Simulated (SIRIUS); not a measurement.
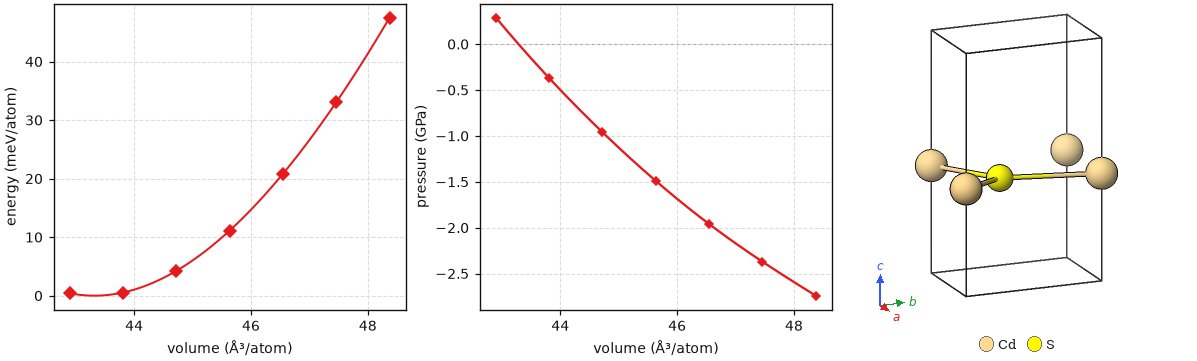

Plotted: energy and pressure against volume for CdS, space group P3m1 (No. 156). The conventional cell is drawn beside the plot.

Cell as given: a = 4.261 Å, b = 4.261 Å, c = 5.804 Å, α = 90.00°, β = 90.00°, γ = 120.00°; 2 atoms.

Method: plane-wave DFT, no spin polarisation; energies at scaled volumes of the given cell, shape and fractions fixed, counted from the fit's minimum, third-order Birch-Murnaghan fit (SIRIUS 7.12.0). Level: PBEsol.

k mesh 7×7×5; occupations Fermi–Dirac; smearing width 0.05 eV; potentials dojo sr pbesol 0.4.1 standard; wave cutoff 1388 eV; density cutoff 5552 eV.

What equilibrium volume and bulk modulus follow from the curve?

Answer. A third-order Birch–Murnaghan fit gives V0 = 43.32 Å³/atom, B0 = 31.7 GPa and B′ = 4.6.

Read off the course of the pressure.

Answer. It falls from 0.29 GPa at volume 42.90 Å³/atom to −2.74 GPa at 48.37 Å³/atom, and changes sign near 43.30 Å³/atom.

Keep in mind: the atomic fractions, and in a volume scan the shape, are frozen while scaling, which makes layered, chain and framework solids too stiff.

The computed values:

```tsv
volume (Å³/atom)	energy (meV/atom)	pressure (GPa)
42.90	0.41	0.29
43.81	0.54	-0.37
44.72	4.24	-0.96
45.64	11.13	-1.49
46.55	20.84	-1.96
47.46	33.07	-2.37
48.37	47.53	-2.74
```

The PBEsol equation of state behind this (2 atoms in its input) took 20 min of wall time on 4 threads of Intel Xeon at 2.5 GHz (Skylake/Cascade Lake). The host was shared, so the time is rough.
